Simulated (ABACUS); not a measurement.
System: Mg₃Sb₂, space group P-3m1 (No. 164), 5 atoms in the cell.

```xyz
5
Lattice="4.5820 0.0000 0.0000 -2.2910 3.9681 0.0000 0.0000 0.0000 7.2440" Properties=species:S:1:pos:R:3 pbc="T T T"
Sb    2.2910    1.3227    5.5417
Sb    0.0000    2.6454    1.7023
Mg    0.0000    0.0000    0.0000
Mg    2.2910    1.3227    2.6803
Mg    0.0000    2.6454    4.5637
```

Level of theory: PBEsol, PseudoDojo NC SR 0.4 PBEsol stringent, no spin polarisation, no spin-orbit coupling, 1361 eV cutoff, Fermi-Dirac smearing of 0.05 eV; code ABACUS 3.10.1.

What will the band structure look like? The path is Γ–M–K–Γ–A–L–H–A|L–M|K–H.

The material is gapped. The gap along this path is 0.26 eV and indirect, from the valence-band top at Γ to the conduction-band bottom at K; the smallest direct gap is 1.10 eV, at Γ. The top valence level at Γ is a single band, not degenerate (spin aside). The top valence band spans 2.4 eV and the lowest conduction band 2.0 eV. The direct gaps are 2.87 eV at H, 2.69 eV at K and 2.42 eV at A.

The density is read from an earlier self-consistent run, whose mesh may be coarse. Spin-orbit coupling is left out, which matters for Sb. LDA, GGA and most meta-GGA functionals understate gaps.

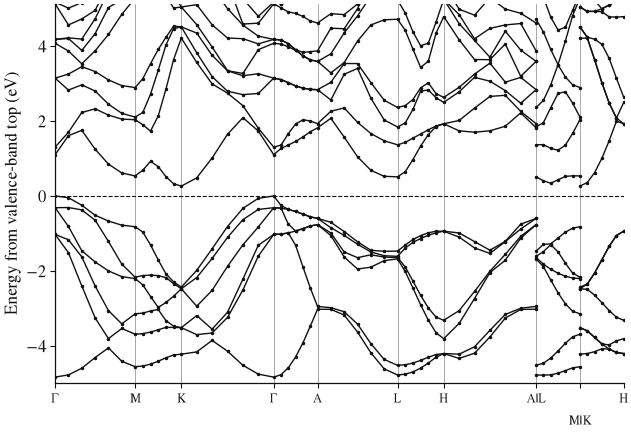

Band structure. Energies are counted from the top of the valence band. The path has few k points, so lines between them are rough.

Cost: the ABACUS run behind this (5 atoms in its input, one SCF iteration) took 56 s of wall time on 4 MPI ranks of Intel Xeon Platinum 8488C (Sapphire Rapids). Command: `OMP_NUM_THREADS=1 mpirun -np 4 abacus > log`. The host was shared with other jobs, which can slow a run.
